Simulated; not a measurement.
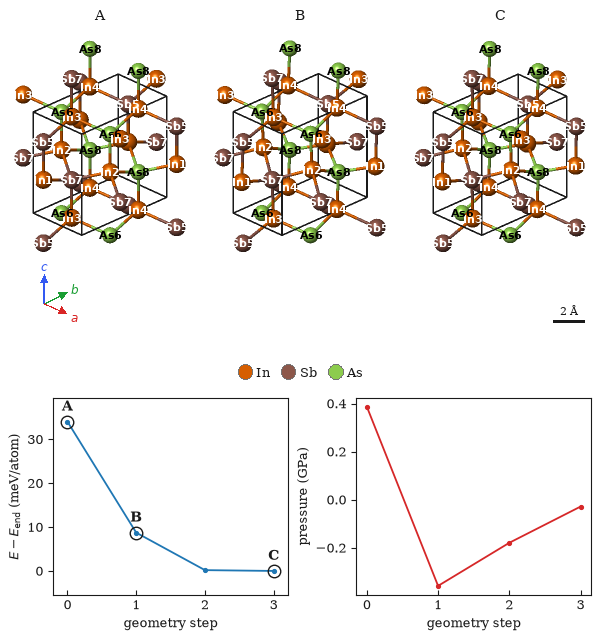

Frames of a relaxation of a crystal of In2SbAs (set up in Pmc2_1), marked on the history of the run. A ball-and-stick model of the cell of the calculation, reduced to other axes, seen from a free direction. Lengths and directions refer to the drawn axes.

Case: 2 of 4 As sites taken by Sb, cell and atoms relaxed.

Computed with DFT PBE, scalar-relativistic, plane waves, PAW. Settings: plane-wave cutoff 420 eV; k-point mesh 8 × 6 × 6; occupations gaussian; smearing width 0.1 eV; no spin polarisation; cell and atoms relaxed; force threshold 0.015 eV/Å; at most 60 steps.

**What happens along the run?**

The run was cut off at its time limit before it had confirmed the relaxation, so the last structure need not be the relaxed one. The largest moves relative to the cell, 0.14 Å, are those of In2 and In4. In2 goes along [0 1 1]. By element the largest moves are In 0.14 Å, Sb 0.03 Å, As 0.02 Å. The drawn cell changes as follows: a 4.523 → 4.526 Å (+0.1 %), b 7.833 → 7.834 Å (0.0 %), c 7.438 → 7.435 Å (0.0 %); the volume changes by +0.1 %. Some distances before and after: In1–Sb7 2.773 → 2.865 Å, In2–As8 2.773 → 2.684 Å, In2–As6 2.785 → 2.700 Å, In1–Sb5 2.785 → 2.869 Å. Bond angles that change, for instance: As6–In2–As8 109.7° → 114.1°, As6–In3–As6 109.3° → 113.1°, In3–As6–In3 109.3° → 113.1°. The space group stays Pmc2_1 (No. 26). After 3 geometry steps the energy has fallen by 34.0 meV per atom. Largest force component: 0.74 eV/Å at the start, 0.0066 eV/Å at the end. Pressure: 0.39 GPa at the start and −0.03 GPa at the end. From step 0 to 1: In atoms move most (0.20 Å), volume +0.9 %, energy −25.3 meV per atom. From step 1 to 3: In atoms move most (0.07 Å), volume −0.9 %, energy −8.7 meV per atom.

```csv
step,"E − E(0), meV/atom","largest force component, eV/Å","pressure, GPa","volume, Å³/atom"
0,0.00,0.7354,0.39,32.937
1,-25.29,0.3779,-0.36,33.243
2,-33.83,0.0334,-0.18,33.074
3,-34.01,0.0066,-0.03,32.954
```

Time and hardware: the PBE cell relaxation behind this (8 atoms in its input) was stopped at its time limit after 9.9 min of wall time on one thread of AMD EPYC 7R43 (Zen 3), with a peak memory of 1.2 GiB. Launch command: `dft run input.yaml --threads 1 --pin off --max-ram 2560MiB --backend cpu --events-out ev --progress --plain --runs-dir out`. The host was shared, so the time is rough. The program was a development build.
